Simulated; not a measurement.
## Phonon calculation, with input and output: MoSi2

MoSi2 (3 atoms in the cell), computed with DFT PBEsol, scalar-relativistic, plane waves, PAW, no spin polarisation.

The structure derives from an entry of the Crystallography Open Database. It belongs to a series of runs on one base structure; here: zone-centre phonons at 35 GPa. Figures and captions count atoms from 1; the log counts them from 0 in places.

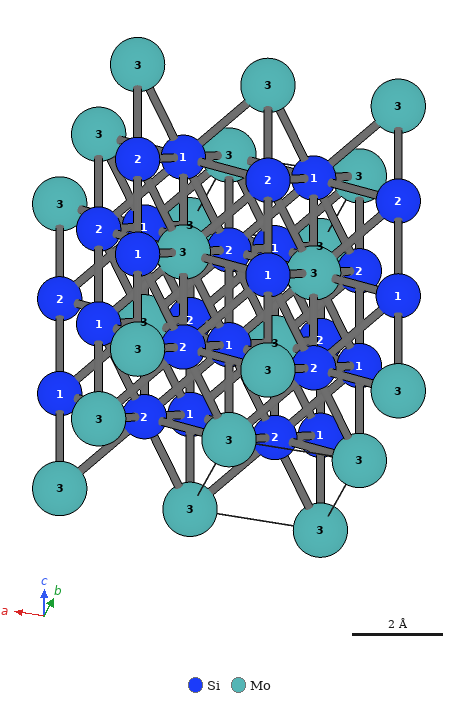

Fig. 1: The structure (ball-and-stick view of the cell 2 times as large as that of the calculation, set on its symmetry axes, repeated 2 × 2 × 1, seen at an oblique angle; atoms are numbered from 1 in the order of the input).

## The input
```yaml
crystal:
  lattice:
    - [-1.5263218245, 1.5263218245, 3.7781040237]
    - [1.5263218245, -1.5263218245, 3.7781040237]
    - [1.5263218245, 1.5263218245, -3.7781040237]
  atoms:
    - { symbol: Si, position: [0.3334004257, 0.3334004257, 0.0] }
    - { symbol: Si, position: [0.6665995743, 0.6665995743, 0.0] }
    - { symbol: Mo, position: [0.0, 0.0, 0.0] }
basis:
  ecutwfc: 420
kpoints:
  mp_grid: { grid: [20, 20, 20] }
hamiltonian:
  xc: pbesol
scf:
  occupations: { method: fermi_dirac, width: 0.15 }
output:
  eigenvalues: true
phonons:
  method: dfpt
  eigenvectors: true
```

Run on 1 thread of Arm Neoverse V2, 24 GiB of memory available, shared host.

Run as:
```bash
dft run input.yaml --threads 1 --pin off --max-ram 3072MiB --backend cpu --events-out ev --progress --plain --runs-dir out
```

## Output
```
zone centre: on kpoints.mp_grid the ground state, and the responses unless they are solved on pairs of k-points, stand on 1166 of the mesh's 8000 k-points, reduced under 4 symmetry operations, with k and −k counted as one. Each operation leaves every solved displacement unchanged or reverses it
Engine: dft, aarch64-unknown-linux-gnu
Pseudopotentials: kind: paw
Pseudopotential: Si, paw, valence charge 4, recommended cutoff 420 eV (normal), Si.paw
Pseudopotential: Mo, paw, valence charge 14, recommended cutoff 420 eV (normal), Mo.paw
Functional definition: PBEsol
  exchange = pbesol_x
  correlation = pbesol_c
Crystal: 3 atoms, lattice volume = 35.207 Å³
Basis set: ecut = 420 eV, 681 PW (Γ), exchange–correlation on 60×60×60 points (8 copies of the dense FFT grid, shifted against one another)
Bands: 15, of which v1, the nominal top of the filled ones, is band 11 counted from 1 (10 counted from 0)
Symmetry: 16 space group operations
k-points: 1166 of 8000 (irreducible under 4 space group operations, time reversal used)
Non-local potential: Si, projectors of the file, l = 0: 2, l = 1: 2, l = 2: 2
Non-local potential: Mo, projectors of the file, l = 0: 3, l = 1: 2, l = 2: 2, l = 3: 1
PAW form: soft (Blöchl's): semilocal exchange-correlation on the pseudo side does not see the compensation charge
PAW frozen core: Si, regenerated for the run's functional, and the local potential with it (the file was generated under x = pbe(κ = 0.804, μ = 0.2195149727645171), c = pbe(β = 0.06672455060314922))
PAW frozen core: Mo, regenerated for the run's functional, and the local potential with it (the file was generated under x = pbe(κ = 0.804, μ = 0.2195149727645171), c = pbe(β = 0.06672455060314922))
PAW one-centre angular grid: Si, 110 points (default); XC on 64 Gauss nodes
PAW one-centre angular grid: Mo, 590 points (default); XC on 64 Gauss nodes
Initial density: superposition of atomic densities (neutral atoms: chi_scale 0, normalization atom), corrected by the library's trained network
Initial wavefunctions: pseudopotential atomic-orbital guess
Functional: x = pbesol(κ = 0.804, μ = 0.12345679012345678), c = pbesol(β = 0.046)
SCF iter   1: F=—  HF=-6141.829791 eV  |F-HF|=—  |Δ(HF+E_count)|=         —  Δρ=5.68e-3  dr2=9.22e-3  ethr=1.77e-3  ⟨swp⟩=5.0  Hψ=99412  notcnv=0
preconditioner: auto → Kerker (q_TF=auto, 2.523 Å⁻¹)  [metal: Δε(μ)=0.003 eV  Ē_g=8.642 eV  σ=0.150 eV  W_gap=0.00  n_scr=10 (ndim 8)  ℏωp=23.4 eV  f_vac=0.000  D(μ)=0.28/eV (n_scr^D=0)]
SCF iter   2: F=—  HF=-6141.827919 eV  |F-HF|=—  |Δ(HF+E_count)|=   1.87e-3  Δρ=3.15e-3  dr2=3.02e-3  ethr=4.19e-5  ⟨swp⟩=1.0  Hψ=26830  notcnv=0
SCF iter   3: F=—  HF=-6141.827056 eV  |F-HF|=—  |Δ(HF+E_count)|=   8.63e-4  Δρ=3.56e-4  dr2=6.81e-5  ethr=1.37e-5  ⟨swp⟩=2.5  Hψ=27542  notcnv=0
SCF iter   4: F=—  HF=-6141.827039 eV  |F-HF|=—  |Δ(HF+E_count)|=   1.67e-5  Δρ=1.21e-4  dr2=3.22e-6  ethr=3.10e-7  ⟨swp⟩=2.4  Hψ=25763  notcnv=0
SCF iter   5: F=—  HF=-6141.827038 eV  |F-HF|=—  |Δ(HF+E_count)|=   7.58e-7  Δρ=1.79e-5  dr2=1.39e-7  ethr=1.46e-8  ⟨swp⟩=2.1  Hψ=24824  notcnv=0
SCF iter   6: F=—  HF=-6141.827038 eV  |F-HF|=—  |Δ(HF+E_count)|=   1.68e-8  Δρ=3.31e-6  dr2=3.29e-9  ethr=6.31e-10  ⟨swp⟩=2.4  Hψ=26175  notcnv=0
SCF iter   7: F=—  HF=-6141.827038 eV  |F-HF|=—  |Δ(HF+E_count)|=  6.63e-10  Δρ=3.86e-7  dr2=3.95e-11  ethr=1.49e-11  ⟨swp⟩=2.6  Hψ=29560  notcnv=0
SCF iter   8: F=-6141.827038 eV  HF=-6141.827038 eV  |F-HF|=0.00e0  |Δ(HF+E_count)|=  1.09e-11  Δρ=5.37e-8  dr2=7.30e-13  ethr=1.00e-12  ⟨swp⟩=5.0  Hψ=68944  notcnv=0
SCF 1 converged in 8 iterations: F = -6141.827038 eV  dr2 = 7.30e-13
  greatest PAW one-centre occupation: 0.999 electrons in one spin orbital (limit 2), on the Mo atom at site 2 (counted from 0), in its partial waves of l = 0
```

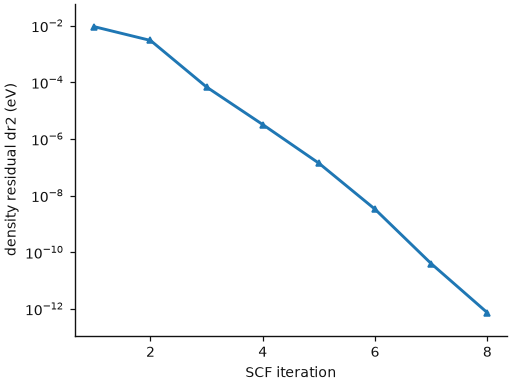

Fig. 2: Convergence of the self-consistent field: density residual dr2 against the SCF iteration. The residual falls at every step.

```
DFPT response loops at Γ: preconditioner auto → Kerker (q_TF=auto, 2.523 Å⁻¹) (partly filled bands, converged f_vac=0.000); β = 1.00, the filter's whole step (`scf.mixing.beta` (0.50) is not read by the response loops under this deck's `scf.mixing.preconditioner`; to damp them name `kerker` or `kerker_dos`, under which they read `scf.mixing.beta`, and type it under 1.00, their step now; both keys bind the ground state too); Broyden in place of MSR1
SCF converged after 8 iterations
Free energy (F): -6141.827038 eV
Harris-Foulkes:  -6141.827038 eV  (|F-HF|=0.00e0)
Internal energy: -6141.804896 eV  (E = F + TS)
E sigma→0 (E₀):  -6141.815967 eV
Entropy (-TS):   -0.022142 eV (-7.381 meV/atom)
Fermi energy:    18.515991 eV
--- Per-component energies (eV) ---
  E_band       = 3.997915
  E_kinetic    = 545.174201
  E_local      = -1059.026269  (includes V_loc(G=0)·N_el)
  E_nonlocal   = 197.457024
  E_hartree    = 403.696990
  E_xc         = -301.860312
  E_vxc        = -335.384598  (∫ρ·V_xc dr)
  E_paw        = -4142.959549  (= ΣΔE_a)
  E_vpaw       = -151.616474  (= ΣTr[D̂ρ^β])
  E_aug_tail   = 0.000034  (compensation charges beyond the density's cutoff)
  E_ewald      = -1784.559435
  E_core_change = 0.272421  (= ΣΔE_core)
  E_smearing   = -0.022142  (= −TS)
  E_closure    = 0.000000  (closes the sum)
  Σ components = -6141.827038   (vs F -6141.827038, Δ=0.00e0)
--- Band table (eV; the first three rows and the last of 1166) ---
  k-point 0: bands = ["-41.9494", "-16.2599", "-16.0542", "-16.0542", "4.0091", "11.2745", "14.7672", "15.1800", "15.5290", "15.5290", "19.0440", "21.1244", "22.5854", "22.6382", "22.6382"]
  k-point 1: bands = ["-41.9476", "-16.2576", "-16.0652", "-16.0633", "4.0975", "11.3579", "14.6600", "14.8051", "15.2695", "16.0706", "18.6890", "21.4104", "22.2697", "22.5282", "22.6863"]
  k-point 2: bands = ["-41.9426", "-16.2511", "-16.0965", "-16.0896", "4.3588", "11.5955", "14.0761", "14.6438", "14.9194", "16.6729", "17.8190", "21.8092", "22.0122", "22.4592", "22.8098"]
  k-point 1165: bands = ["-41.9480", "-16.3083", "-16.0571", "-16.0571", "6.1043", "7.7352", "14.1911", "15.8241", "17.8114", "17.8114", "18.1215", "18.1215", "19.2152", "23.6054", "24.4850"]
--- Phonons (Γ-DFPT): 4 representative perturbations + reference, on 1166 of 8000 k-points (Σ response iterations 12) ---
  k mesh reduced under 4 symmetry operations, with k and −k counted as one. Each operation leaves every solved displacement unchanged or reverses it
  ASR residual: 3.925e-4 → 0.000e0 eV/Å²; symmetrization residual: 1.160e-6 eV/Å²
  ASR residual per site (eV/Å²): 3.10e-5 3.10e-5 3.93e-4
  Γ frequencies (cm⁻¹): 0.00 0.00 0.00 348.28 348.28 399.12 415.02 415.02 509.93
  non-analytic LO–TO correction: not included (Born effective charges unavailable; polar crystals: no LO–TO splitting at Γ)
```

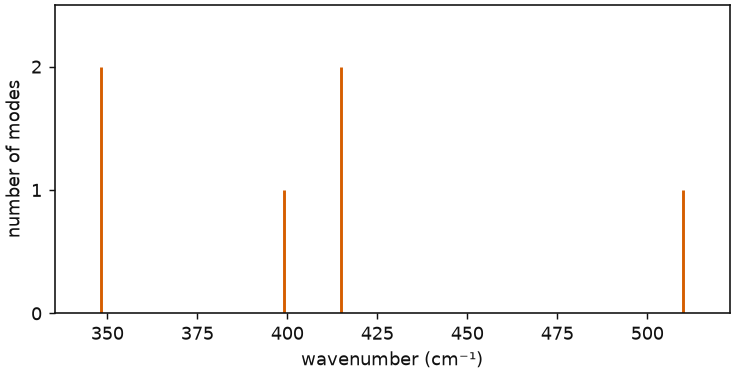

Fig. 3: Optical phonons at the zone centre (no LO–TO term); neighbouring modes closer than 3 cm⁻¹ are counted in one stick. 6 modes from 348 to 510 cm⁻¹, none imaginary.

## Results in brief

```csv
quantity,value
outcome,converged
space group (tolerance 0.01 Å),I4/mmm (139)
electrons treated,22
free energy,−6141.8270 eV
Fermi energy,18.516 eV
gap on the k-point mesh,none (metallic)
wall time,4.4 min
peak memory,1.9 GiB
```

Results for this metal are sensitive to the k-point mesh.
